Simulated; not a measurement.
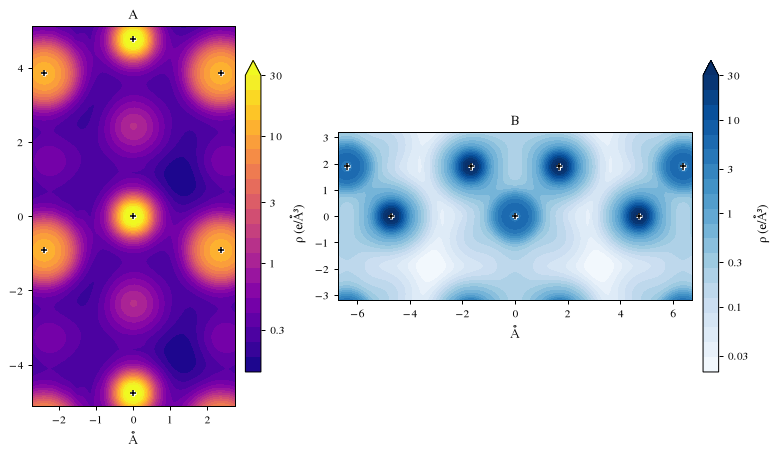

The valence electron density of 2 systems, each on a plane through atoms (crosses mark nuclei in the plane).

Method: DFT r2SCAN, scalar-relativistic, plane waves, PAW.

System 1: WSe2, the (110) plane of the conventional cell. Space group P6₃/mmc; not relaxed (largest force 0.4 eV/Å).

```
W Se
1.0
     3.27903    0.00000    0.00000
    -1.63951    2.83972    0.00000
     0.00000    0.00000   12.78861
W Se
2 4
Direct
  0.33333 0.66667 0.25000
  0.66667 0.33333 0.75000
  0.33333 0.66667 0.61829
  0.66667 0.33333 0.11829
  0.33333 0.66667 0.88171
  0.66667 0.33333 0.38171
```

System 2: GaPt, the (100) plane of the conventional cell. Space group P2₁3; a structure from a database of computed crystals, not necessarily the ambient phase; changed on purpose from its base cell (volume × 0.91, shape and atoms relaxed); computed pressure about 23 GPa in this cell.

```
CELL_PARAMETERS angstrom
4.76689 0.00000 0.00000
0.00000 4.76689 0.00000
0.00000 0.00000 4.76689
ATOMIC_POSITIONS crystal
Ga 0.09430 0.09430 0.09430
Ga 0.40570 0.90570 0.59430
Ga 0.90570 0.59430 0.40570
Ga 0.59430 0.40570 0.90570
Pt 0.40147 0.40147 0.40147
Pt 0.09853 0.59853 0.90147
Pt 0.59853 0.90147 0.09853
Pt 0.90147 0.09853 0.59853
```

**Match each panel to its system.**

Panel A is system 2, GaPt: the plane holds Ga and Pt. Ga–Pt (2.54 Å): ρ is about 0.47 e/Å³ halfway, with its minimum of 0.42 e/Å³ about 1.1 Å from Ga. Panel B is system 1, WSe2: the plane holds W and Se. W–Se (2.53 Å): the density is about 0.56 e/Å³ at the midpoint.

Wall times: r2SCAN single point (6 atoms), 83 s on 2 threads of Arm Neoverse V1; r2SCAN relaxation (8 atoms), 1.7 min on 2 threads of Intel Xeon Platinum 8488C (Sapphire Rapids). Launch command: `dft run input.yaml --threads 2 --pin off --max-ram 5120MiB --backend cpu --events-out ev --progress --plain --runs-dir out`. This isn't a like-for-like benchmark. The hosts were shared, so the times are rough. The program was a development build.
